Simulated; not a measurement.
**Ti: geometry relaxation**

System: Ti (Fd-3m, 2 atoms in the cell).
Method: DFT PBE, scalar-relativistic, plane waves, PAW, no spin polarisation.

The structure was made by swapping elements on the sites of another compound; it need not be a known phase. It belongs to a series of runs on one base structure; here: Ge -> Ti on all its sites, cell and atoms relaxed. Figures and captions count atoms from 1; the log counts them from 0 in places.

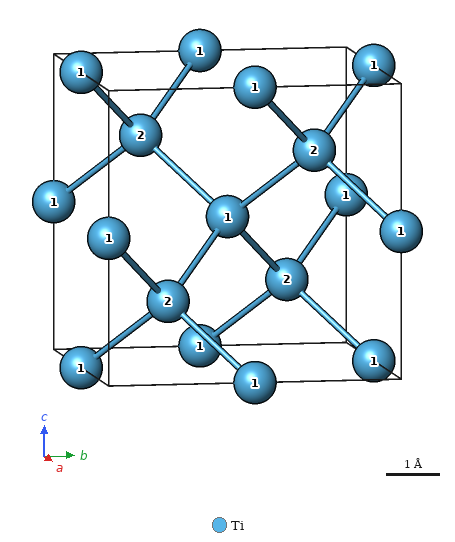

**Figure 1.** The input geometry (ball-and-stick view of the cell 4 times as large as that of the calculation, set on its symmetry axes, seen slightly off an axis; atoms are numbered from 1 in the order of the input). Near neighbours in the crystal (not all of them lie inside the picture): Ti has 4 Ti at 2.46 Å.

**Key numbers**

```tsv
quantity	value
outcome	converged
space group (tolerance 0.01 Å)	Fd-3m (227)
electrons treated	24
free energy	−4994.6377 eV
Fermi energy	9.231 eV
gap on the k-point mesh	none (metallic)
pressure	0.03 GPa
final volume	45.65 Å³
largest force (length of the vector) at the end	under 0.001 eV/Å
final cell	a = 4.012 Å, b = 4.012 Å, c = 4.012 Å, α = 60.00°, β = 60.00°, γ = 60.00°
hardware	1 thread of Intel Xeon @ 2.90GHz (Ice Lake), 192 GiB of memory available, shared host
wall time	7.2 s
peak memory	0.42 GiB
```

**The input**
```yaml
crystal:
  lattice:
    - [0.0, 2.8365593518, 2.8365593518]
    - [2.8365593518, 0.0, 2.8365593518]
    - [2.8365593518, 2.8365593518, 0.0]
  atoms:
    - { symbol: Ti, position: [0.5, 0.5, 0.5] }
    - { symbol: Ti, position: [0.75, 0.75, 0.75] }
basis:
  ecutwfc: 420
kpoints:
  mp_grid: { grid: [12, 12, 12] }
hamiltonian:
  xc: pbe
scf:
  occupations: { method: gaussian, width: 0.1 }
output:
  forces: true
  stress: true
  eigenvalues: true
  write_density: true
  write_potential: true
  elf: true
  volumetric_format: npy
relax:
  adjacent_minimum: "off"
  f_tol: 0.01
  max_steps: 60
  cell: { stress_tol: 0.1 }
```

Launched with:
```bash
dft run input.yaml --threads 1 --pin off --max-ram 2560MiB --backend cpu --events-out ev --progress --plain --runs-dir out
```

**The program's output**
```
Engine: dft, x86_64-unknown-linux-gnu
Pseudopotentials: kind: paw
Pseudopotential: Ti, paw, valence charge 12, recommended cutoff 420 eV (normal), Ti.paw
Functional definition: PBE
  parameter kappa = 0.804
  parameter beta = 0.06672455060314922
  exchange = pbe_x(kappa = kappa, mu = beta*pi^2/3)
  correlation = pbe_c(beta = beta)
Crystal: 2 atoms, lattice volume = 45.646 Å³
Basis set: ecut = 420 eV, 893 PW (Γ), exchange–correlation on 54×54×54 points (8 copies of the dense FFT grid, shifted against one another)
Bands: 16, of which v1, the nominal top of the filled ones, is band 12 counted from 1 (11 counted from 0)
Symmetry: 48 space group operations
Space group: Fd-3m (ITA 227), of the structure as read, at distance tolerance 3.6e-5 Å
k-points: 72 of 1728
Non-local potential: Ti, projectors of the file, l = 0: 3, l = 1: 2, l = 2: 3, l = 3: 1
PAW form: soft (Blöchl's): semilocal exchange-correlation on the pseudo side does not see the compensation charge
PAW one-centre angular grid: Ti, 590 points (default); XC on 64 Gauss nodes
Initial density: superposition of atomic densities (neutral atoms: chi_scale 0, normalization atom), corrected by the library's trained network
Initial wavefunctions: pseudopotential atomic-orbital guess
Functional: x = pbe(κ = 0.804, μ = 0.2195149727645171), c = pbe(β = 0.06672455060314922)
SCF iter   1: F=—  HF=-4994.635712 eV  |F-HF|=—  |Δ(HF+E_count)|=         —  Δρ=8.05e-3  dr2=1.58e-2  ethr=1.77e-3  ⟨swp⟩=4.1  Hψ=4689  notcnv=0
preconditioner: auto → Kerker (q_TF=auto, 2.451 Å⁻¹)  [metal: Δε(μ)=0.004 eV  Ē_g=1.965 eV  σ=0.100 eV  W_gap=0.02  n_scr=14 (ndim 8)  ℏωp=15.5 eV  f_vac=0.000  D(μ)=7.40/eV (n_scr^D=112)]
SCF iter   2: F=—  HF=-4994.636738 eV  |F-HF|=—  |Δ(HF+E_count)|=   1.03e-3  Δρ=4.51e-3  dr2=5.08e-3  ethr=6.59e-5  ⟨swp⟩=1.0  Hψ=1729  notcnv=0
SCF iter   3: F=—  HF=-4994.637701 eV  |F-HF|=—  |Δ(HF+E_count)|=   9.63e-4  Δρ=7.00e-4  dr2=2.14e-4  ethr=2.12e-5  ⟨swp⟩=2.0  Hψ=1397  notcnv=0
SCF iter   4: F=—  HF=-4994.637711 eV  |F-HF|=—  |Δ(HF+E_count)|=   1.01e-5  Δρ=1.26e-4  dr2=8.28e-6  ethr=8.93e-7  ⟨swp⟩=2.1  Hψ=1413  notcnv=0
SCF iter   5: F=—  HF=-4994.637717 eV  |F-HF|=—  |Δ(HF+E_count)|=   5.44e-6  Δρ=3.96e-5  dr2=1.09e-6  ethr=3.45e-8  ⟨swp⟩=1.0  Hψ=1152  notcnv=0
SCF iter   6: F=-4994.637717 eV  HF=-4994.637717 eV  |F-HF|=6.00e-9  |Δ(HF+E_count)|=   1.58e-7  Δρ=6.48e-6  dr2=1.77e-8  ethr=4.17e-10  ⟨swp⟩=5.4  Hψ=6504  notcnv=0
SCF 1 converged in 6 iterations: F = -4994.637717 eV  dr2 = 1.77e-8
  greatest PAW one-centre occupation: 0.999 electrons in one spin orbital (limit 2), on the Ti atom at site 1 (counted from 0), in its partial waves of l = 0
relax step   1: F+E_penalty+E_count = -4994.63771684 eV  Δ(F+E_penalty+E_count) = +0.000e0 eV  max|allowed force component| = 5.551e-17 eV/Å  Δτ_max = 0.0000 Å  P = +0.030 GPa  Ω = 45.646 Å³  (6 SCF iters, dr2 threshold 1.00e-7 eV, accepted)
Initial density: handed on by an earlier stage of this run
Initial wavefunctions: pseudopotential atomic-orbital guess (no wavefunctions were taken with the density)
iter 1 solved again at ethr=6.58e-8 eV; its pass at ethr=3.10e-3 eV (dr2=1.58e-5 eV) is discarded
SCF iter   1: F=—  HF=-4994.637716 eV  |F-HF|=—  |Δ(HF+E_count)|=         —  Δρ=6.37e-6  dr2=1.67e-8  ethr=6.58e-8  ⟨swp⟩=3.0  Hψ=7826  notcnv=0
preconditioner: auto → Kerker (q_TF=auto, 2.451 Å⁻¹)  [metal: Δε(μ)=0.007 eV  Ē_g=1.947 eV  σ=0.100 eV  W_gap=0.04  n_scr=14 (ndim 8)  ℏωp=15.5 eV  f_vac=0.000  D(μ)=7.46/eV (n_scr^D=136)]
SCF iter   2: F=—  HF=-4994.637717 eV  |F-HF|=—  |Δ(HF+E_count)|=   9.09e-7  Δρ=4.12e-6  dr2=6.90e-9  ethr=6.97e-11  ⟨swp⟩=2.0  Hψ=1894  notcnv=0
SCF iter   3: F=—  HF=-4994.637717 eV  |F-HF|=—  |Δ(HF+E_count)|=   5.05e-9  Δρ=5.45e-7  dr2=1.09e-10  ethr=2.88e-11  ⟨swp⟩=2.0  Hψ=1453  notcnv=0
iter 4 did not close the SCF: its close was put off for the readings that it lacked (scf_convergence_deferred on its scf_iter line)
SCF iter   4: F=-4994.637717 eV  HF=-4994.637717 eV  |F-HF|=1.18e-11  |Δ(HF+E_count)|=  1.01e-10  Δρ=1.64e-7  dr2=9.90e-12  ethr=1.00e-12  ⟨swp⟩=2.0  Hψ=1392  notcnv=0
iter 5 did not close the SCF: its close was put off for the readings that it lacked (scf_convergence_deferred on its scf_iter line)
SCF iter   5: F=-4994.637717 eV  HF=-4994.637717 eV  |F-HF|=1.82e-12  |Δ(HF+E_count)|=  1.09e-11  Δρ=3.88e-8  dr2=1.24e-12  ethr=1.00e-12  ⟨swp⟩=1.0  Hψ=1152  notcnv=0
iter 6 did not close the SCF: its close was put off for the readings that it lacked (scf_convergence_deferred on its scf_iter line)
SCF iter   6: F=-4994.637717 eV  HF=-4994.637717 eV  |F-HF|=2.73e-12  |Δ(HF+E_count)|=  9.09e-13  Δρ=7.84e-9  dr2=3.62e-14  ethr=1.00e-12  ⟨swp⟩=1.0  Hψ=1152  notcnv=0
iter 7 did not close the SCF: its close was put off for the readings that it lacked (scf_convergence_deferred on its scf_iter line)
SCF iter   7: F=-4994.637717 eV  HF=-4994.637717 eV  |F-HF|=0.00e0  |Δ(HF+E_count)|=  9.09e-13  Δρ=1.95e-9  dr2=2.52e-15  ethr=1.00e-12  ⟨swp⟩=1.0  Hψ=1152  notcnv=0
SCF iter   8: F=-4994.637717 eV  HF=-4994.637717 eV  |F-HF|=0.00e0  |Δ(HF+E_count)|=    0.00e0  Δρ=3.47e-10  dr2=3.01e-17  ethr=1.00e-12  ⟨swp⟩=2.0  Hψ=2895  notcnv=0
SCF 2 converged in 8 iterations: F = -4994.637717 eV  dr2 = 3.01e-17
relax step   2: F+E_penalty+E_count = -4994.63771684 eV  Δ(F+E_penalty+E_count) = -5.106e-9 eV  max|allowed force component| = 7.401e-17 eV/Å  Δτ_max = 0.0000 Å  P = +0.030 GPa  Ω = 45.646 Å³  stress off target by 2.97e-2 GPa  SCF on the basis re-selected at this cell (its energy is not comparable with the rows above)  (8 SCF iters)
```

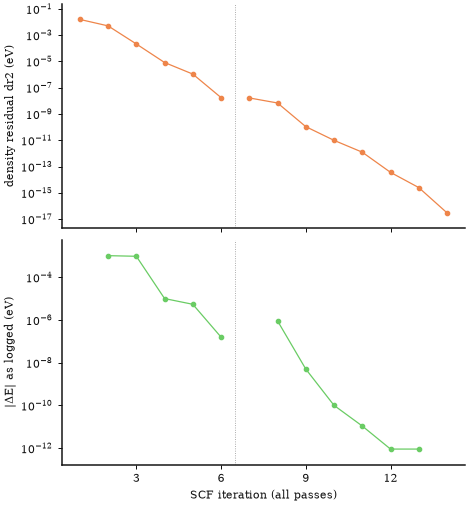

**Figure 2.** Convergence of the self-consistent field: density residual dr2 and size of the energy change against the SCF iteration. The dotted lines part the SCF passes of the relaxation: geometry steps, rejected trials and re-solves on a re-selected basis. The passes take 6 and 8 iterations.

```
basis re-selected at this cell: Δ(F+E_penalty+E_count) = -5.106e-9 eV, ΔP = +0.000 GPa vs the last step (what re-selecting the basis moved, of the pressure what is left beyond the Pulay correction that the steps carried, after the strain that the cell walked since its last selection, with what the two solves' SCF thresholds leave and, on support functions, any second-order correction that the steps lacked; it is no measure of the basis error at this ecutwfc). This SCF's stress stands 2.97e-2 GPa from its target on what of the cell is left free (relax.cell.stress_tol is 1.00e-1 GPa) and its largest allowed force component is 7.40e-17 eV/Å (relax.f_tol is 1.00e-2 eV/Å): within both
SCF converged after 8 iterations
Free energy (F): -4994.637717 eV
Harris-Foulkes:  -4994.637717 eV  (|F-HF|=0.00e0)
Internal energy: -4994.600428 eV  (E = F + TS)
E sigma→0 (E₀):  -4994.619072 eV
Entropy (-TS):   -0.037289 eV (-18.645 meV/atom)
Fermi energy:    9.230544 eV
--- Per-component energies (eV) ---
  E_band       = -406.739935
  E_kinetic    = 548.969540
  E_local      = -2223.962667  (includes V_loc(G=0)·N_el)
  E_nonlocal   = 24.985326
  E_hartree    = 916.748331
  E_xc         = -192.500162
  E_vxc        = -240.660447  (∫ρ·V_xc dr)
  E_paw        = -2099.943540  (= ΣΔE_a)
  E_vpaw       = -349.568627  (= ΣTr[D̂ρ^β])
  E_aug_tail   = 0.000278  (compensation charges beyond the density's cutoff)
  E_ewald      = -1968.897533
  E_smearing   = -0.037289  (= −TS)
  E_closure    = -0.000000  (closes the sum)
  Σ components = -4994.637717   (vs F -4994.637717, Δ=0.00e0)
--- Forces (eV/Å), atoms counted from 1 ---
  atom   1  Ti     0.00000000    -0.00000000     0.00000000
  atom   2  Ti     0.00000000     0.00000000    -0.00000000
  max |Σ_I F_I| component: 1.48e-16 eV/Å
--- Stress (GPa, compression-positive) ---
        0.029667      -0.000000       0.000000
       -0.000000       0.029667       0.000000
       -0.000000       0.000000       0.029667
  P = ⅓ Tr σ = 0.0297 GPa (0.297 kbar)
--- Band table (eV; the first three rows and the last of 72) ---
  k-point 0: bands = ["-47.4552", "-46.9476", "-23.9263", "-23.9263", "-23.9263", "-23.1915", "-23.1915", "-23.1915", "4.4637", "8.6164", "8.6164", "9.0852", "9.0852", "9.0852", "10.9203", "10.9203"]
  k-point 1: bands = ["-47.4489", "-46.9542", "-23.9330", "-23.9330", "-23.9266", "-23.1922", "-23.1845", "-23.1845", "4.5766", "8.5462", "8.5462", "9.0881", "9.1975", "9.1975", "10.7894", "10.9080"]
  k-point 2: bands = ["-47.4306", "-46.9731", "-23.9509", "-23.9509", "-23.9278", "-23.1940", "-23.1662", "-23.1662", "4.9069", "8.4531", "8.4531", "9.1093", "9.3814", "9.3814", "10.4186", "10.9089"]
  k-point 71: bands = ["-47.2038", "-47.2038", "-24.1124", "-24.1124", "-23.5626", "-23.5626", "-23.0085", "-23.0085", "7.5158", "7.5158", "9.2480", "9.2480", "9.9707", "9.9707", "10.0043", "10.0043"]
--- Relaxed structure (1 steps of the walk, 1 accepted, 1 SCFs on fresh bases) ---
  F+E_penalty+E_count = -4994.63771684 eV   max|allowed force component| = 7.401e-17 eV/Å   (the final SCF, on the basis selected at the relaxed cell)
  cell:  # Å, volume = 45.6463 Å³
    - [0.0, 2.8365593518, 2.8365593518]
    - [2.8365593518, 0.0, 2.8365593518]
    - [2.8365593518, 2.8365593518, 0.0]
  atoms:
    - { symbol: Ti, position: [0.5, 0.5, 0.5] }
    - { symbol: Ti, position: [0.75, 0.75, 0.75] }
```

**Trajectory as extended XYZ (Å, eV, eV/Å), 2 frames, from step=1 to step=2**
```
2
Lattice="0.0000 2.8366 2.8366 2.8366 0.0000 2.8366 2.8366 2.8366 0.0000" Properties=species:S:1:pos:R:3:forces:R:3 step=1 energy=-4994.63772 pressure_GPa=0.03
Ti    2.8366    2.8366    2.8366    0.0000   0.0000   0.0000
Ti    4.2548    4.2548    4.2548    0.0000   0.0000   0.0000
2
Lattice="0.0000 2.8366 2.8366 2.8366 0.0000 2.8366 2.8366 2.8366 0.0000" Properties=species:S:1:pos:R:3:forces:R:3 step=2 energy=-4994.63772 pressure_GPa=0.03
Ti    2.8366    2.8366    2.8366    0.0000   0.0000   0.0000
Ti    4.2548    4.2548    4.2548    0.0000   0.0000   0.0000
```

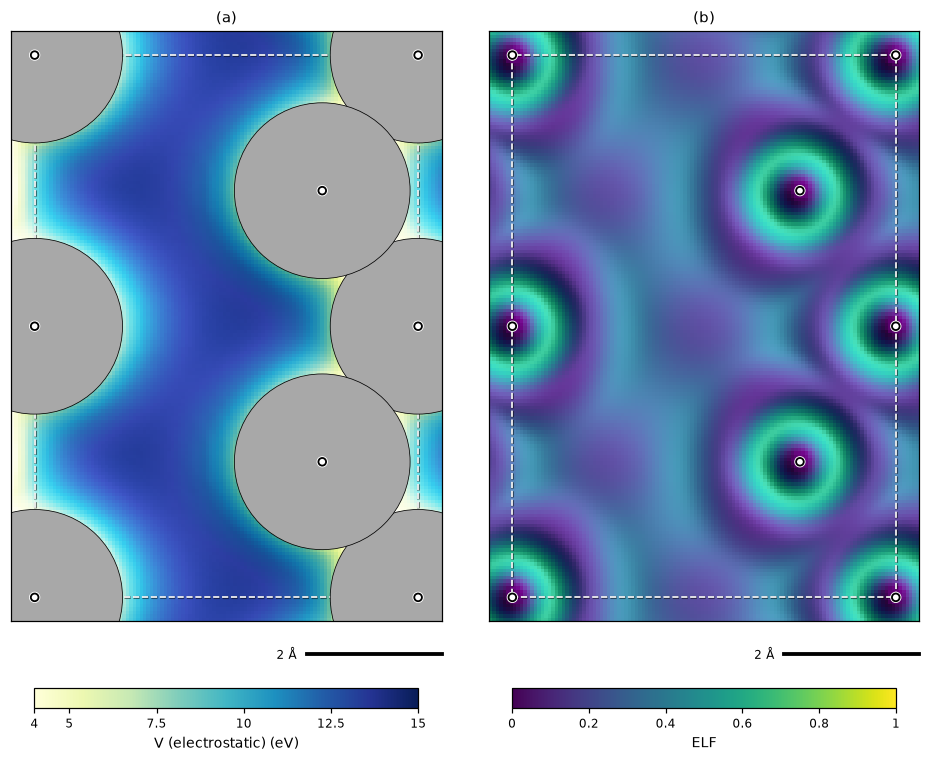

**Figure 3.** (a) electrostatic potential energy of an electron; (b) electron localisation function on the (101) plane of the conventional cell. Circles mark the nuclei in the plane (Ti). Grey discs, where drawn, cover atomic cores. Atoms in the plane: Ti. Ti–Ti (2.46 Å): the ELF is about 0.15 at the midpoint; no localised pair between them. The strong features right at Ti lie inside the PAW spheres (semicore, d or f shells) and say nothing about bonding. Outside the cores the potential energy rises away from the atoms and is highest about 2.4 Å from the nearest atoms; outside the discs it spans about 10 eV, and its zero is arbitrary. The fields are those of the smooth PAW valence density.
